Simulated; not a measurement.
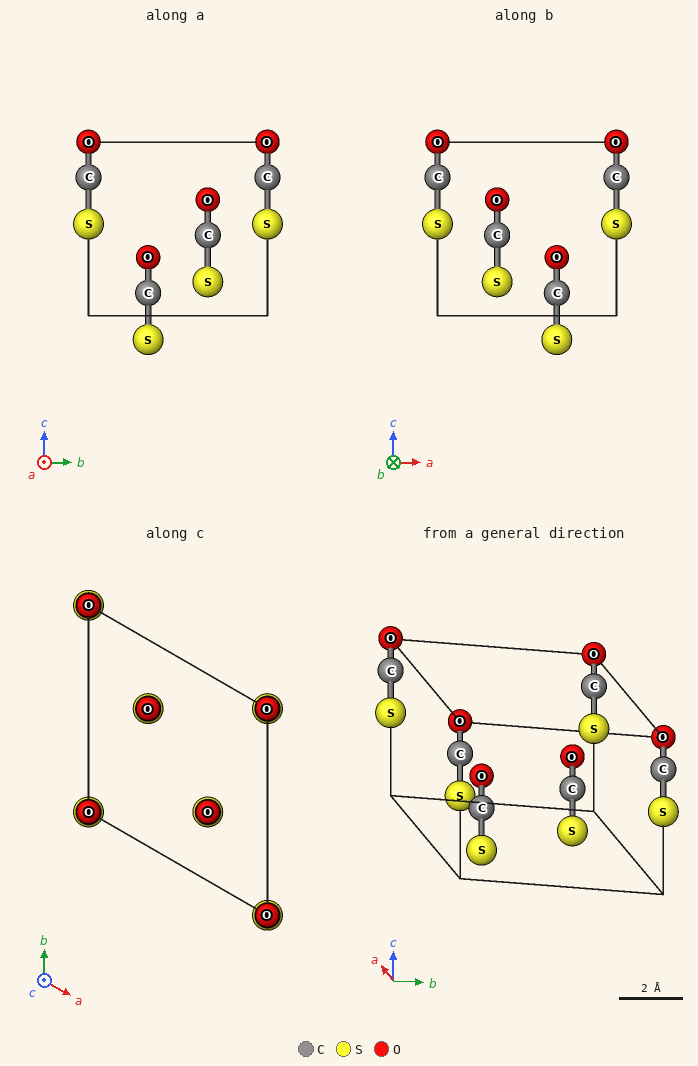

The figure gives a ball-and-stick picture of the atoms, viewed along the a axis, along the b axis, along the c axis and from a general direction. Thin lines show the conventional unit cell, with boundary atoms drawn in all their periodic places. Finite groups of bonded atoms are drawn whole.

The cell is given by a = 6.60 Å, b = 6.60 Å, c = 5.53 Å, α = 90.00°, β = 90.00°, γ = 120.00°.

Find the formula by counting the atoms in the cell.

Answer. CSO. The cell holds 3 C, 3 S, 3 O, counting shared atoms by their share.

Give the coordination environment of O.

Answer. Each O has one C at about 1.1 Å.

In how many dimensions do the bonds extend?

Answer. The bonds build separate CSO groups.

Origin of the cell: a structure listed in the Materials Project. The cell was then strained or its atoms displaced on purpose. It was the input of a calculation with the program.

At this level of theory the cell isn't at rest (compressed, at 10 GPa and force components up to 4.5 eV/Å), so its distances can differ from those at equilibrium, the more so the softer the solid.

Cost: the PBE single point behind this (3 atoms in its input) took 1.9 s of wall time on one thread (processor not recorded). The command was `dft run input.yaml --threads 1 --pin off --max-ram 1331MiB --backend cpu --events-out ev --progress --plain --runs-dir out`. The program was a development build.
